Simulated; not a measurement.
**SnTe: density, localisation and related maps**

Input file:

```
crystal:
  lattice:
    - [3.9047, 0.0, 0.0]
    - [0.0, 3.9047, 0.0]
    - [0.0, 0.0, 3.9047]
  atoms:
    - { symbol: Te, position: [0.5, 0.5, 0.5] }
    - { symbol: Sn, position: [0.0, 0.0, 0.0] }
hamiltonian:
  xc: pbesol
  pseudopotentials: { kind: paw }
  dispersion: d3bj
kpoints:
  mp_grid: { grid: [7, 7, 7] }
scf:
  occupations: { method: fermi_dirac, width: 0.05 }
output:
  forces: true
  stress: true
  eigenvalues: true
  write_density: true
  write_potential: true
  elf: true
  volumetric_format: npy
relax:
  f_tol: 0.01
  max_steps: 40
  cell: { stress_tol: 0.05 }
```

Run with:

```sh
dft run input.yaml --threads 2 --pin off --max-ram 5632MiB --backend cpu --events-out ev --progress --plain --runs-dir out
```

Below, planes, directions and counts refer to the conventional cell (a = 3.72 Å, b = 3.72 Å, c = 3.72 Å, α = 90.00°, β = 90.00°, γ = 90.00°).

The fields are those of the run's last geometry, not of the input's.

Space group Pm-3m; a cell that goes back to a database of computed crystals (as listed there, or changed since), not necessarily the ambient phase.

Level of theory: Kohn-Sham DFT of a periodic cell, PBEsol with D3(BJ), built-in PAW.

The density is the valence pseudo-density of a PAW calculation; it isn't the true density close to the nuclei.

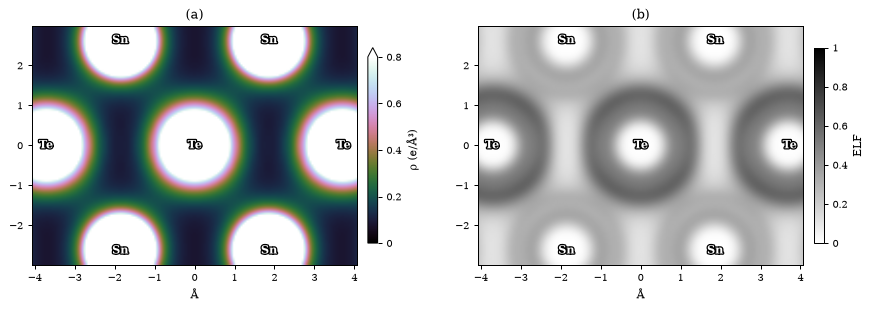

Figure 1. (a) valence charge density (pseudo); (b) ELF on the (110) plane of the conventional cell.

Describe what can be read from this map.

Answer. The plane passes through Te and Sn nuclei.
Sn–Te (3.22 Å): ρ is about 0.2 e/Å³ halfway; the ELF peaks at about 0.60 in the valence shell of Te, 1.2 Å from its nucleus, and drops to about 0.30 between the two atoms.
Between the atoms the lowest density in this plane is 0.08 e/Å³.

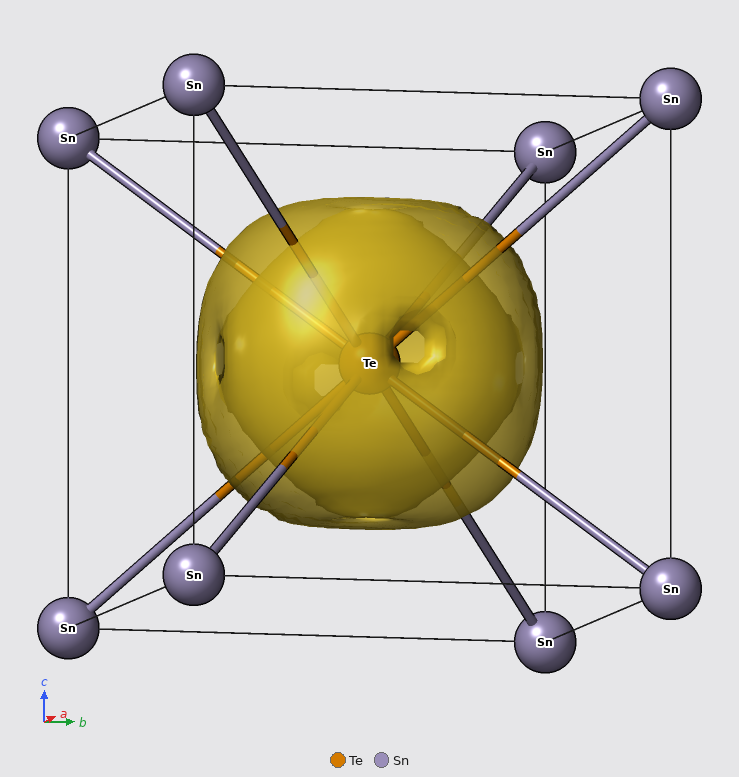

Figure 2. Isosurface of the ELF at 0.55 (yellow), seen at an oblique angle. Core shells and regions of very low density are left out. Sticks mark near contacts.

Describe the localisation domains.

Answer. The surface consists of one region wrapped around Te (its valence shell), counted in one cell of 2 atoms. Any copies at cell faces, edges or corners count once.

Metal or insulator at this level of theory?

Answer. It is gapless in this calculation (a metal or semimetal).

Time and hardware: the PBEsol+D3(BJ) cell relaxation behind this (2 atoms in its input) took 4.3 s of wall time on 2 threads of Arm Neoverse V2, with a peak memory of 0.34 GiB. The host was shared, so the time is rough. The program was a development build.
